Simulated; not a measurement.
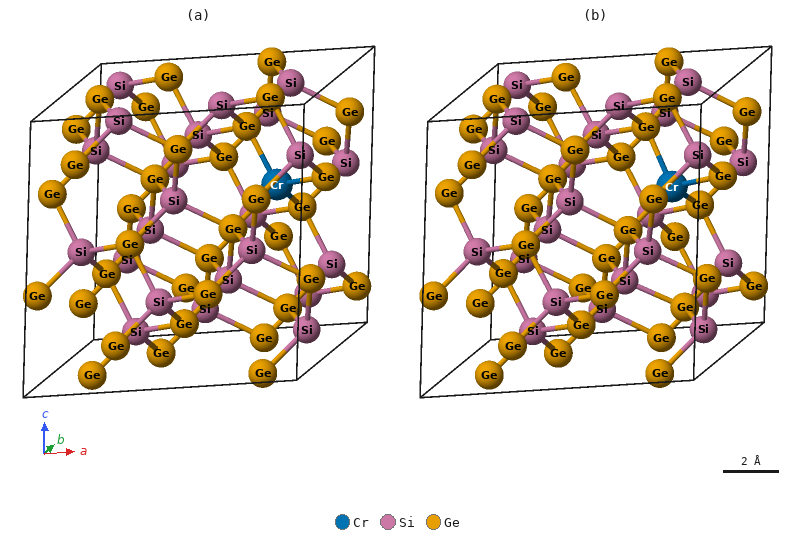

The structure of a defect cell of composition CrSi$_{23}$Ge$_{24}$ (cell charge −1) before (left) and after (right) a relaxation, at one scale.

The picture is a ball-and-stick view of the cell of the calculation, seen slightly off an axis.

Case: Cr on a Si site (b), charge -1, atoms relaxed at the host's cell.

The calculation used DFT PBE, scalar-relativistic, plane waves, PAW. Settings: plane-wave cutoff 420 eV; k-point mesh 2 × 2 × 2; occupations gaussian; smearing width 0.02 eV; mesh shifted by (0.5, 0.5, 0.5); collinear spin; atoms relaxed in a fixed cell; force threshold 0.025 eV/Å; at most 45 steps.

> Describe what moved and what it gained.

The atom that moves furthest is the Cr atom (0.11 Å along [−1 −1 −1]). By element the largest moves are Cr 0.11 Å, Ge 0.10 Å, Si 0.05 Å. The cell stays as it was. Some distances before and after: Ge–Si 2.422 → 2.398 Å, Ge–Si 2.435 → 2.419 Å, Cr–Ge 2.448 → 2.436 Å, Ge–Si 2.421 → 2.425 Å. Among the angles between lasting bonds that change: Cr–Ge–Si 109.0° → 114.8°, Ge–Cr–Ge 109.6° → 105.3°, Ge–Cr–Ge 109.3° → 113.4°. After 6 geometry steps the energy has fallen by 27.7 meV per cell of the calculation. The largest force component goes from 0.15 to 0.0041 eV/Å.

Limits of the set-up: the cell is charged, on a uniform background, and energies carry no finite-size correction.
